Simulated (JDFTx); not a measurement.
# HfO2: 7 runs along one coordinate

System: HfO2 (3 atoms in the cell).
Method: Kohn-Sham DFT of a periodic cell, PBE, PseudoDojo-SR-PBE-0.5-standard, no spin polarisation (JDFTx 1.7.0 (patched build)).

The 7 runs differ only in the geometry, by an even scaling of the cell at fixed fractional positions. The structure derives from an entry of the Crystallography Open Database.

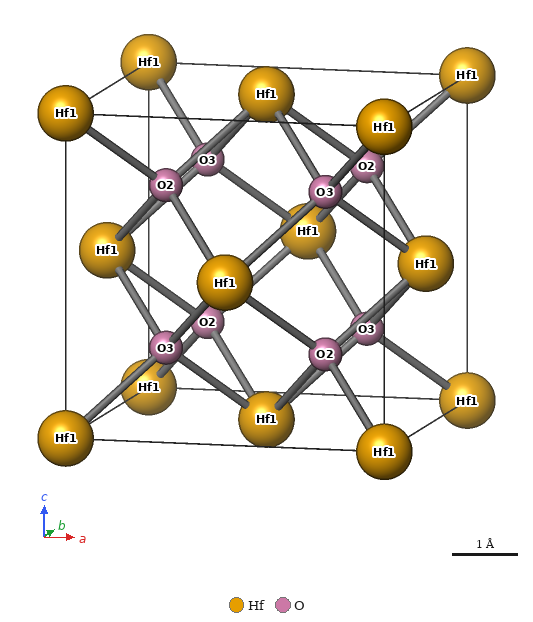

Figure 1. The structure of run 4 (ball-and-stick view of the cell 4 times as large as that of the calculation, set on its symmetry axes, seen slightly off an axis; atoms are numbered from 1 in the order of the input).

**Input of run 4**
```
lattice \
    0.0000000000     4.8329745637     4.8329745637 \
    4.8329745637     0.0000000000     4.8329745637 \
    4.8329745637     4.8329745637     0.0000000000
coords-type Lattice
ion Hf     0.0000000000     0.0000000000     0.0000000000 1
ion O      0.7500000000     0.7500000000     0.7500000000 1
ion O      0.2500000000     0.2500000000     0.2500000000 1

ion-species pseudo/Hf.upf
ion-species pseudo/O.upf
elec-cutoff 42
elec-ex-corr gga-PBE
kpoint-folding 9 9 9
elec-smearing Fermi 0.0018374661
elec-n-bands 18
electronic-SCF nIterations 100 energyDiffThreshold 1e-08
electronic-minimize nIterations 30 energyDiffThreshold 1e-7
forces-output-coords Cartesian

dump-name run.$VAR
dump End Ecomponents EigStats BandEigs Kpoints Forces Stress
```

Command:
```bash
jdftx -c 1 -i HfO2.in -o HfO2.out
```

Lattice vectors (Å) and fractional positions of run 4:
```
   0.000000    2.557500    2.557500
   2.557500    0.000000    2.557500
   2.557500    2.557500    0.000000
Hf  0.000000  0.000000  0.000000
O   0.750000  0.750000  0.750000
O   0.250000  0.250000  0.250000
```

Run 3 differs from it as follows:
```diff
-    0.0000000000     4.8329745637     4.8329745637 \
-    4.8329745637     0.0000000000     4.8329745637 \
-    4.8329745637     4.8329745637     0.0000000000
+    0.0000000000     4.8005375155     4.8005375155 \
+    4.8005375155     0.0000000000     4.8005375155 \
+    4.8005375155     4.8005375155     0.0000000000
```

**Results, with one run withheld**

```tsv
run	volume per atom (Å³)	free energy per atom, from the lowest run given (meV)	pressure (GPa)	gap on the mesh (eV)
1	10.483	11.43	11.14	4.05
2	10.706	0.06	5.22	3.99
3	10.929	?	?	?
4	11.152	0.00	−4.90	3.87
5	11.375	9.76	−9.21	3.82
6	11.598	25.26	−13.08	3.76
7	11.821	45.87	−16.55	3.70
```

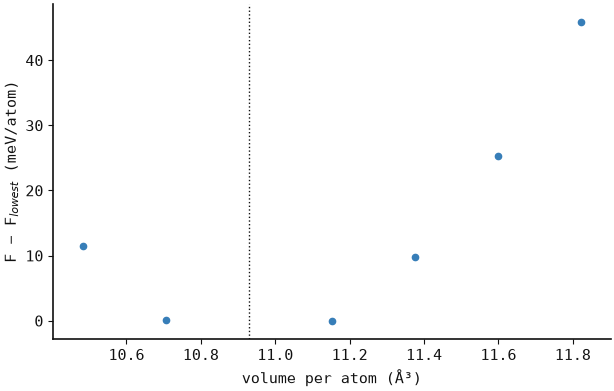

Figure 2. Free energy per atom of the runs given; the dotted line marks run 3.

Estimate the energy of run 3 from the others.

A cubic polynomial in V^(−2/3) (the Birch–Murnaghan form), fitted to the 6 runs given, misses them by at most 0.02 meV per atom. With x = V^(−2/3) − 0.20009 Å⁻², it reads F = 0.63965 − 2751.9 x + 4.5835e+05 x² + 1.8212e+05 x³ (meV per atom). At run 3 it gives −3.49 meV per atom, and the run itself gives −3.49. The slope of the fit gives a pressure −dF/dV of −0.06 GPa there, and the run prints −0.12 GPa. The two needn't agree exactly: the fit is approximate, and the printed stress carries an error of its own. The fit has its minimum at 10.926 Å³ per atom, where V d²F/dV² gives 247 GPa: the bulk modulus at this level, since symmetry fixes the shape and the positions. The gap on the mesh goes, without turning, from 4.05 eV in run 1 to 3.70 eV in run 7; run 3 has 3.93 eV. These are gaps of this functional on this mesh, which can miss the band edges; they aren't the measured gap.

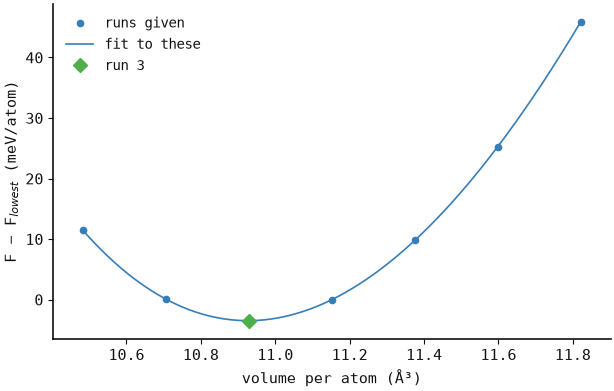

Figure 3. The fit and the withheld run.

**Some lines of the output (run 3)**
```
[...]
unit cell volume = 221.258
     Etot =      -82.3437773295987512
        F =      -82.3437773295987512
	HOMO-LUMO gap: +0.144498
	Optical gap  : +0.148674 at state 24 ( [ +0.000000 +0.444444 -0.444444 ] spin 0 )
```

Notes: Points of doubt noted for this run: empty levels loose. Spin–orbit coupling is left out, which matters for Hf.

Run times: 7 timed runs behind this (PBE equation of state; inputs of 3 atoms) needed 72 s to 2.5 min of wall time each (median 76 s), on one thread of Arm Neoverse V1. The hosts were shared with other jobs, which can slow a run.
